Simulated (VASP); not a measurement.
**Electronic-structure run of ZrS2**

ZrS2 (3 atoms in the cell), computed with Kohn-Sham DFT of a periodic cell, LDA, VASP PAW LDA potentials, recommended, no spin polarisation (VASP 6.6.1).

The structure derives from a Materials Project entry.

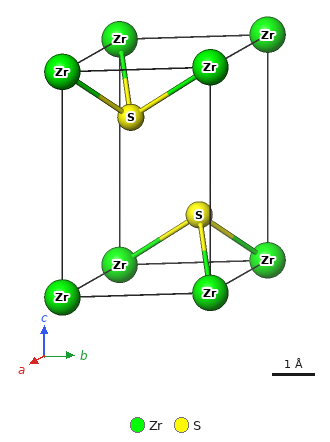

Figure 1. The structure as given in the input (ball-and-stick view of the cell of the calculation, seen slightly off an axis). Near neighbours in the crystal (not all of them lie inside the picture): Zr has 6 S at 2.54 Å; S has 3 Zr at 2.54 Å.

Key numbers

| quantity | value |
| --- | --- |
| outcome | converged |
| space group (tolerance 0.01 Å) | P-3m1 (164) |
| electrons treated | 24 |
| free energy | −23.2950 eV |
| Fermi energy of the self-consistent step | 5.659 eV |
| gap on the k-point mesh | 0.44 eV |
| gap on the band path | 0.44 eV |
| pressure | −0.11 GPa |
| largest force (length of the vector) | 0.002 eV/Å |
| hardware | 1 thread of Intel Xeon (Granite Rapids), 64 GiB of memory available, shared host |
| wall time | 17 s |
| peak memory | 0.13 GiB |

INCAR
```
  ALGO = Normal
  EDIFF = 1E-6
  ENCUT = 300
  GGA = CA
  ISIF = 2
  ISMEAR = 0
  LASPH = True
  LCHARG = False
  LMAXMIX = 4
  LREAL = False
  LWAVE = False
  NELM = 80
  PREC = Accurate
  SIGMA = 0.02
```

KPOINTS
```
k-points
0
Gamma
  4 4 2
```

KPOINTS_OPT
```
path GMKGALHA,LM,KH
20
line-mode
reciprocal
 0.0000000000  0.0000000000  0.0000000000  G
 0.5000000000  0.0000000000  0.0000000000  M

 0.5000000000  0.0000000000  0.0000000000  M
 0.3333333333  0.3333333333  0.0000000000  K

 0.3333333333  0.3333333333  0.0000000000  K
 0.0000000000  0.0000000000  0.0000000000  G

 0.0000000000  0.0000000000  0.0000000000  G
 0.0000000000  0.0000000000  0.5000000000  A

 0.0000000000  0.0000000000  0.5000000000  A
 0.5000000000  0.0000000000  0.5000000000  L

 0.5000000000  0.0000000000  0.5000000000  L
 0.3333333333  0.3333333333  0.5000000000  H

 0.3333333333  0.3333333333  0.5000000000  H
 0.0000000000  0.0000000000  0.5000000000  A

 0.5000000000  0.0000000000  0.5000000000  L
 0.5000000000  0.0000000000  0.0000000000  M

 0.3333333333  0.3333333333  0.0000000000  K
 0.3333333333  0.3333333333  0.5000000000  H
```

POSCAR
```
ZrS2                                    
1.0
    3.6121476951     -0.0000000001     -0.0000000000
   -1.8060738428      3.1282116631      0.0000000000
   -0.0000000000     -0.0000000000      5.6192809029
  Zr              S             
     1     2
Direct
     0.0000000000000000    0.0000000000000000    0.0000000000000000
     0.6666666699999979    0.3333333300000021    0.7435219026007009
     0.3333333300000021    0.6666666699999979    0.2564780973992990
```

Command:
```bash
cat potpaw_LDA.64/Zr_sv/POTCAR potpaw_LDA.64/S/POTCAR > POTCAR
mpirun -np 1 vasp_std > vasp.out
```

OSZICAR
```
N       E                     dE             d eps       ncg     rms          rms(c)
DAV:   1     0.116175031317E+03    0.11618E+03   -0.93292E+03   264   0.926E+02
DAV:   2    -0.197048971991E+02   -0.13588E+03   -0.13354E+03   344   0.254E+02
DAV:   3    -0.252526975199E+02   -0.55478E+01   -0.55427E+01   464   0.499E+01
DAV:   4    -0.253146599441E+02   -0.61962E-01   -0.61956E-01   344   0.497E+00
DAV:   5    -0.253159551994E+02   -0.12953E-02   -0.12952E-02   408   0.605E-01    0.181E+01
DAV:   6    -0.233992739027E+02    0.19167E+01   -0.77195E+00   280   0.158E+01    0.879E+00
DAV:   7    -0.233041412971E+02    0.95133E-01   -0.67420E-01   384   0.472E+00    0.370E+00
DAV:   8    -0.232964144460E+02    0.77269E-02   -0.68541E-02   328   0.170E+00    0.748E-01
DAV:   9    -0.232950877387E+02    0.13267E-02   -0.82849E-03   352   0.629E-01    0.380E-01
DAV:  10    -0.232950566357E+02    0.31103E-04   -0.18355E-03   328   0.300E-01    0.172E-01
[... 177 further cycles ...]
DAV:   7    -0.168453206456E+04   -0.73030E-05      392
DAV:   8    -0.168453206472E+04   -0.15453E-06      224
       N       E                     dE             ncg
DAV:   1     0.244178624589E+04   -0.32241E+04      128
DAV:   2     0.192419465289E+04   -0.51759E+03      168
DAV:   3     0.190417981405E+04   -0.20015E+02      192
DAV:   4     0.190379670237E+04   -0.38311E+00      160
DAV:   5     0.190378203671E+04   -0.14666E-01      192
DAV:   6     0.190378178736E+04   -0.24935E-03      168
DAV:   7     0.190378178269E+04   -0.46717E-05      192
DAV:   8     0.190378178258E+04   -0.10769E-06      136
```

Parts of OUTCAR
```
EDIFF = 1E-6
   ENCUT = 300
   GGA = CA
   ISIF = 2
   ISMEAR = 0
   LASPH = True
   LREAL = False
   NELM = 80
   PREC = Accurate

 ion  position               nearest neighbor table
   1  0.000  0.000  0.000-   2 2.54   3 2.54   3 2.54   2 2.54   2 2.54   3 2.54
   2  0.667  0.333  0.744-   1 2.54   1 2.54   1 2.54
   3  0.333  0.667  0.256-   1 2.54   1 2.54   1 2.54

  LATTYP: Found a hexagonal cell.
 ALAT       =     3.6121476951
 C/A-ratio  =     1.5556619987

  Lattice vectors:

 A1 = (   3.6121476951,  -0.0000000001,   0.0000000000)
 A2 = (  -1.8060738428,   3.1282116631,   0.0000000000)
 A3 = (   0.0000000000,   0.0000000000,   5.6192809029)

Analysis of symmetry for initial positions (statically):
=====================================================================
 Subroutine PRICEL returns:
 Original cell was already a primitive cell.

 Routine SETGRP: Setting up the symmetry group for a
 hexagonal supercell.

 Subroutine GETGRP returns: Found 12 space group operations
 (whereof 12 operations were pure point group operations)
 out of a pool of 24 trial point group operations.

The static configuration has the point symmetry D_3d.

Analysis of symmetry for dynamics (positions and initial velocities):
=====================================================================
 Subroutine PRICEL returns:
 Original cell was already a primitive cell.

 Routine SETGRP: Setting up the symmetry group for a
 hexagonal supercell.

 Subroutine GETGRP returns: Found 12 space group operations
 (whereof 12 operations were pure point group operations)
 out of a pool of 24 trial point group operations.

The dynamic configuration has the point symmetry D_3d.

 Subroutine INISYM returns: Found 12 space group operations
 (whereof 12 operations are pure point group operations),
 and found     1 'primitive' translations

----------------------------------------------------------------------------------------

                                     Primitive cell

  volume of cell :      63.4954

  direct lattice vectors                    reciprocal lattice vectors
     3.612147695 -0.000000000  0.000000000     0.276843608  0.159835731  0.000000000
    -1.806073843  3.128211663  0.000000000     0.000000000  0.319671463  0.000000000
     0.000000000  0.000000000  5.619280903     0.000000000  0.000000000  0.177958713

  length of vectors
     3.612147695  3.612147690  5.619280903     0.319671463  0.319671463  0.177958713

  position of ions in fractional coordinates (direct lattice)
     0.000000000  0.000000000  0.000000000
     0.666666670  0.333333330  0.743521903
     0.333333330  0.666666670  0.256478097

  ion indices of the primitive-cell ions
   primitive index   ion index
                 1           1
                 2           2
                 3           3

----------------------------------------------------------------------------------------

 KPOINTS: k-points

Automatic generation of k-mesh.
 Grid dimensions read from file:
 generate k-points for:    4    4    2

 Generating k-lattice:

  Cartesian coordinates                     Fractional coordinates (reciprocal lattice)
     0.069210902  0.039958933  0.000000000     0.250000000 -0.000000000  0.000000000
     0.000000000  0.079917866  0.000000000     0.000000000  0.250000000  0.000000000
     0.000000000  0.000000000  0.088979357     0.000000000  0.000000000  0.500000000

  Length of vectors
     0.079917866  0.079917866  0.088979357

  Shift w.r.t. Gamma in fractional coordinates (k-lattice)
     0.000000000  0.000000000  0.000000000

 Subroutine IBZKPT returns following result:
 ===========================================

 Found      8 irreducible k-points:

 Following reciprocal coordinates:
            Coordinates               Weight
  0.000000  0.000000  0.000000      1.000000
  0.250000  0.000000  0.000000      6.000000
  0.500000  0.000000  0.000000      3.000000
  0.250000  0.250000  0.000000      6.000000
  0.000000  0.000000  0.500000      1.000000
  0.250000  0.000000  0.500000      6.000000
  0.500000  0.000000  0.500000      3.000000
  0.250000  0.250000  0.500000      6.000000
   k-points           NKPTS =      8   k-points in BZ     NKDIM =      8   number of bands    NBANDS=     16
   number of dos      NEDOS =    301   number of ions     NIONS =      3
   total plane-waves  NPLWV =  12800
   dimension x,y,z NGX =    20 NGY =   20 NGZ =   32
   dimension x,y,z NGXF=    40 NGYF=   40 NGZF=   64
   ions per type =               1   2
   NGX,Y,Z   is equivalent  to a cutoff of   9.20,  9.20,  9.47 a.u.
   NGXF,Y,Z  is equivalent  to a cutoff of  18.41, 18.41, 18.93 a.u.
 SYSTEM =  unknown system
   PREC   = accura    normal or accurate (medium, high low for compatibility)
   ISTART =      0    job   : 0-new  1-cont  2-samecut
   ICHARG =      2    charge: 1-file 2-atom 10-const
   ISPIN  =      1    spin polarized calculation?
   LNONCOLLINEAR =      F non collinear calculations
   LSORBIT =      F    spin-orbit coupling
   LASPH  =      T    aspherical Exc in radial PAW
   ENCUT  =  300.0 eV  22.05 Ry    4.70 a.u.   5.10  5.10  7.94*2*pi/ulx,y,z
   NELM   =     80;   NELMIN=  2; NELMDL= -5     # of ELM steps
   EDIFF  = 0.1E-05   stopping-criterion for ELM
   LREAL  =      F    real-space projection
   EDIFFG = 0.1E-04   stopping-criterion for IOM
   NSW    =      0    number of steps for IOM
   IBRION =     -1    ionic relax: 0-MD 1-quasi-New 2-CG
   NFREE  =      0    steps in history (QN), initial steepest desc. (CG)
   ISIF   =      2    stress and relaxation
   ISYM   =      2    0-nonsym 1-usesym 2-fastsym
   POTIM  = 0.5000    time-step for ionic-motion
   TEBEG  =    0.0;   TEEND  =   0.0 temperature during run
   PSTRESS=    0.0 pullay stress
   NELECT =      24.0000    total number of electrons
   NUPDOWN=      -1.0000    fix difference up-down
   EMIN   =  10.00;   EMAX   =-10.00  energy-range for DOS
   EFERMI =   0.00;   METHOD = LEGACY
   ISMEAR =     0;   SIGMA  =   0.02  broadening in eV -4-tet -1-fermi 0-gaus
   EFERMI_NEDOS =   21; number of points for ismear=-14 and -15
   IALGO  =     38    algorithm
   IMIX   =      4    mixing-type and parameters
     AMIX     =   0.40;   BMIX     =  1.00
     AMIX_MAG =   1.60;   BMIX_MAG =  1.00
  volume/ion in A,a.u.               =      21.17       142.83
  Fermi-wavevector in a.u.,A,eV,Ry     =   1.183671  2.236814 19.062820  1.401078
  Thomas-Fermi vector in A             =   2.319901
   LORBIT       =      0    0 simple, 1 ext, 2 COOP (PROOUT), +10 PAW based schemes
   GGA     = CA    functional components
   LHFCALC =     F    Hartree Fock is set to
   AEXX    =    0.0000 exact exchange contribution
   IVDW    =     0    specifies the selected vdW correction
   LEPSILON=     F    determine dielectric tensor
   LRPA    =     F    only Hartree local field effects (RPA)
 non-spin polarized calculation
 Gauss-broadening in eV      SIGMA  =   0.02
  energy-cutoff  :      300.00
  volume of cell :       63.50
 maximum number of plane-waves:       756
   NGX = 11   NGY = 11   NGZ = 15

 number of electron      24.0000007 magnetization

 Free energy of the ion-electron system (eV)
  ---------------------------------------------------
  ext. energy  EPLUGINS =         0.00000000
  ---------------------------------------------------
  free energy    TOTEN  =       -23.29501048 eV

  energy without entropy =      -23.29501048  energy(sigma->0) =      -23.29501048

 E-fermi :   5.6587     XC(G=0): -10.2985     alpha+bet :-12.2894

 val. band max:        5.5525177825   @ k =   0.0000   0.0000   0.0000
 cond. band min:       5.9901531907   @ k =   0.5000   0.0000   0.5000
 fundamental gap:      0.4376354082
 Fermi energy:         5.6586979637

 k-point     1 :       0.0000    0.0000    0.0000
  band No.  band energies     occupation
      1     -43.3178      2.00000
      2     -21.5972      2.00000
      3     -21.4053      2.00000
      4     -21.4053      2.00000
      5      -7.6293      2.00000
      6      -5.8316      2.00000
      7       0.4427      2.00000
      8       2.3675      2.00000
      9       2.3675      2.00000
     10       5.2598      2.00000
     11       5.2598      2.00000
     12       5.5525      2.00000
     13       6.7476      0.00000
     14       6.7476      0.00000
     15       7.5053      0.00000
     16      10.1531      0.00000

 k-point     2 :       0.2500    0.0000    0.0000
  band No.  band energies     occupation
      1     -43.3053      2.00000
      2     -21.5730      2.00000
      3     -21.5573      2.00000
      4     -21.4402      2.00000
      5      -7.0029      2.00000
      6      -6.0150      2.00000
      7       1.2840      2.00000
      8       2.0792      2.00000
      9       2.6730      2.00000
     10       2.6790      2.00000
     11       4.2144      2.00000
     12       4.7873      2.00000
     13       6.5768      0.00000
     14       7.9234      0.00000
     15       8.2051      0.00000
     16      10.3917      0.00000

 k-point     3 :       0.5000    0.0000    0.0000
  band No.  band energies     occupation
      1     -43.2929      2.00000
      2     -21.7271      2.00000
      3     -21.5236      2.00000
      4     -21.4752      2.00000
      5      -6.4354      2.00000
      6      -5.9977      2.00000
      7       0.6379      2.00000
      8       2.5875      2.00000
      9       2.6718      2.00000
     10       2.7361      2.00000
     11       3.2027      2.00000
     12       3.9563      2.00000
     13       6.2183      0.00000
     14       8.5972      0.00000
     15       8.9427      0.00000
     16      11.2876      0.00000

 k-point     4 :       0.2500    0.2500    0.0000
  band No.  band energies     occupation
      1     -43.2930      2.00000
      2     -21.6652      2.00000
      3     -21.5422      2.00000
      4     -21.5221      2.00000
      5      -6.2780      2.00000
      6      -6.1560      2.00000
      7       1.3635      2.00000
      8       1.9120      2.00000
      9       2.2634      2.00000
     10       2.7604      2.00000
     11       3.0390      2.00000
     12       4.0604      2.00000
     13       7.2632      0.00000
     14       8.2384      0.00000
     15       8.7052      0.00000
     16       9.9317      0.00000

 k-point     5 :       0.0000    0.0000    0.5000
  band No.  band energies     occupation
      1     -43.3177      2.00000
      2     -21.5985      2.00000
      3     -21.4051      2.00000
      4     -21.4051      2.00000
      5      -7.1810      2.00000
      6      -6.5056      2.00000
      7       1.9685      2.00000
      8       2.4356      2.00000
      9       2.4356      2.00000
     10       3.1742      2.00000
     11       5.0205      2.00000
     12       5.0205      2.00000
     13       6.6843      0.00000
     14       6.6843      0.00000
     15       7.9425      0.00000
     16      10.7884      0.00000

 k-point     6 :       0.2500    0.0000    0.5000
  band No.  band energies     occupation
      1     -43.3054      2.00000
      2     -21.5731      2.00000
      3     -21.5580      2.00000
      4     -21.4404      2.00000
      5      -6.6519      2.00000
      6      -6.4254      2.00000
      7       1.2550      2.00000
      8       2.0455      2.00000
      9       2.6306      2.00000
     10       3.1918      2.00000
     11       4.2523      2.00000
     12       4.4763      2.00000
     13       6.4994      0.00000
     14       8.0247      0.00000
     15       8.6024      0.00000
     16       9.8534      0.00000

 k-point     7 :       0.5000    0.0000    0.5000
  band No.  band energies     occupation
      1     -43.2930      2.00000
      2     -21.7272      2.00000
      3     -21.5249      2.00000
      4     -21.4751      2.00000
      5      -6.5883      2.00000
      6      -5.7945      2.00000
      7       0.4787      2.00000
      8       1.7273      2.00000
      9       2.4745      2.00000
     10       2.8899      2.00000
     11       4.4133      2.00000
     12       4.6675      2.00000
     13       5.9902      0.00000
     14       8.5831      0.00000
     15       8.9329      0.00000
     16      10.4952      0.00000

 k-point     8 :       0.2500    0.2500    0.5000
  band No.  band energies     occupation
      1     -43.2930      2.00000
      2     -21.6650      2.00000
      3     -21.5420      2.00000
      4     -21.5228      2.00000
      5      -6.3530      2.00000
      6      -6.0745      2.00000
      7       1.2671      2.00000
      8       1.3388      2.00000
      9       2.8406      2.00000
     10       2.8576      2.00000
     11       3.4639      2.00000
     12       3.9895      2.00000
     13       7.3253      0.00000
     14       7.6028      0.00000
     15       8.7590      0.00000
     16      10.2830      0.00000

------------------------ aborting loop because EDIFF is reached ----------------------------------------

  FORCE on cell =-STRESS in cart. coord.  units (eV):
  Direction    XX          YY          ZZ          XY          YZ          ZX
  --------------------------------------------------------------------------------------
  -------------------------------------------------------------------------------------
  Total       -0.0328359     -0.0328359     -0.0605170     -0.0000000      0.0000000     -0.0000000
  in kB       -0.8285463     -0.8285463     -1.5270239     -0.0000000      0.0000000     -0.0000000
  external PRESSURE =      -1.0613722 kB  Pullay stress =       0.0000000 kB

 VOLUME and BASIS-vectors are now :
 -----------------------------------------------------------------------------
  energy-cutoff  :      300.00
  volume of cell :       63.50
      direct lattice vectors                 reciprocal lattice vectors
     3.612147695 -0.000000000  0.000000000     0.276843608  0.159835731  0.000000000
    -1.806073843  3.128211663  0.000000000     0.000000000  0.319671463  0.000000000
     0.000000000  0.000000000  5.619280903     0.000000000  0.000000000  0.177958713

 POSITION                                       TOTAL-FORCE (eV/Angst)
 -----------------------------------------------------------------------------------
      0.00000      0.00000      0.00000         0.000000      0.000000     -0.000000
      1.80607      1.04274      4.17806         0.000000      0.000000     -0.001776
     -0.00000      2.08547      1.44122        -0.000000      0.000000      0.001776
 -----------------------------------------------------------------------------------
    total drift:                                0.000000      0.000000      0.000000

  FREE ENERGIE OF THE ION-ELECTRON SYSTEM (eV)
  ---------------------------------------------------
  free  energy   TOTEN  =       -23.2950104841 eV

  energy  without entropy=      -23.2950104841  energy(sigma->0) =      -23.29501048
```

CONTCAR
```
ZrS2
   1.00000000000000
     3.6121476951000000   -0.0000000001000000    0.0000000000000000
    -1.8060738428000001    3.1282116631000001    0.0000000000000000
     0.0000000000000000    0.0000000000000000    5.6192809028999999
  Zr              S
     1     2
Direct
     0.0000000000000000    0.0000000000000000    0.0000000000000000
     0.6666666699999979    0.3333333300000021    0.7435219026006976
     0.3333333300000021    0.6666666699999979    0.2564780973993024

  0.00000000E+00  0.00000000E+00  0.00000000E+00
  0.00000000E+00  0.00000000E+00  0.00000000E+00
  0.00000000E+00  0.00000000E+00  0.00000000E+00
```
